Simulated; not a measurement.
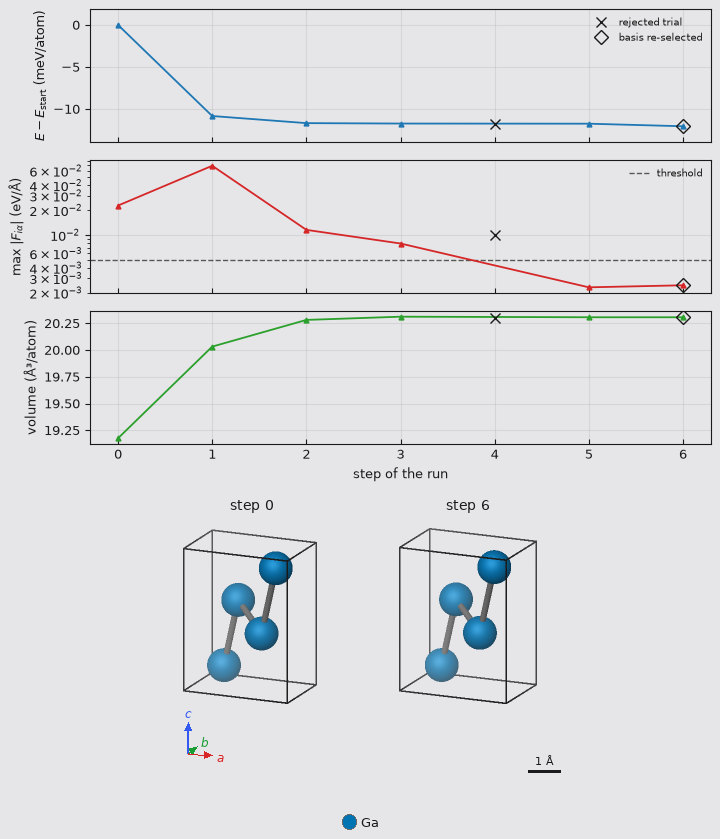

First and last geometry of a relaxation of crystalline Ga (set up in Cmce), with the history of the run. A ball-and-stick model of the cell of the calculation, seen slightly off an axis.

Method: DFT PBE, scalar-relativistic, plane waves, PAW.

Input file:
```yaml
crystal:
  lattice:
    - [2.2160233304, -3.7989918401, 0.0]
    - [2.2160233304, 3.7989918401, 0.0]
    - [0.0, 0.0, 4.55550353]
  atoms:
    - { symbol: Ga, position: [0.65569572, 0.34430428, 0.41540139] }
    - { symbol: Ga, position: [0.84430428, 0.15569572, 0.91540139] }
    - { symbol: Ga, position: [0.34430428, 0.65569572, 0.58459861] }
    - { symbol: Ga, position: [0.15569572, 0.84430428, 0.08459861] }
basis:
  ecutwfc: 420
kpoints:
  mp_grid: { grid: [12, 12, 10] }
hamiltonian:
  xc: pbe
scf:
  occupations: { method: gaussian, width: 0.1 }
output:
  forces: true
  stress: true
  eigenvalues: true
relax:
  adjacent_minimum: "off"
  f_tol: 0.005
  max_steps: 80
  cell: { stress_tol: 0.05 }
```

### Did the run converge, and what did it change?

It converged. The largest moves relative to the cell, 0.011 Å, are those of Ga1, Ga2, Ga3 and Ga4. Ga3 goes along [−1 1 −3]. The drawn cell changes as follows: a = b 4.398 → 4.495 Å (+2.2 %), c 4.556 → 4.589 Å (+0.7 %), γ 119.5° → 118.9°; the volume changes by +5.9 %. Among the contacts that change: Ga1–Ga4 2.680 → 2.755 Å, Ga1–Ga3 2.749 → 2.812 Å, Ga1–Ga3 (another image) 2.488 → 2.535 Å, Ga1–Ga2 2.691 → 2.715 Å. The space group stays Cmce (No. 64). The energy falls by 12.0 meV per atom in 4 accepted moves (6 points after the start). The largest force component goes from 0.023 to 0.0025 eV/Å. The pressure goes from 3.24 to −0.01 GPa. The line search rejected the trial step at point 4 of the run, counted from 0. The SCF was repeated once at an unchanged geometry on a basis and grid sized afresh for the cell, which shifted the energy by 0.3 meV per atom at most.

| step | E − E(0), meV/atom | largest force component, eV/Å | pressure, GPa | volume, Å³/atom | note |
| --- | --- | --- | --- | --- | --- |
| 0 | 0.00 | 0.0228 | 3.24 | 19.176 |  |
| 1 | -10.83 | 0.0693 | 0.65 | 20.032 |  |
| 2 | -11.68 | 0.0116 | 0.05 | 20.282 |  |
| 3 | -11.73 | 0.0079 | -0.02 | 20.312 |  |
| 4 | -11.73 | 0.0101 | 0.02 | 20.302 | rejected |
| 5 | -11.74 | 0.0023 | 0.00 | 20.307 |  |
| 6 | -12.05 | 0.0025 | -0.01 | 20.307 | same geometry, new basis |

Run time: a run of the PBE cell relaxation behind this (4 atoms in its input) needed 2.2 min of wall time on one thread of Intel Xeon 6975P-C (Granite Rapids), with a peak memory of 0.77 GiB. Command: `dft run input.yaml --threads 1 --pin off --max-ram 2560MiB --backend cpu --events-out ev --progress --plain --runs-dir out`. The host was shared with other jobs. The program was a development build.
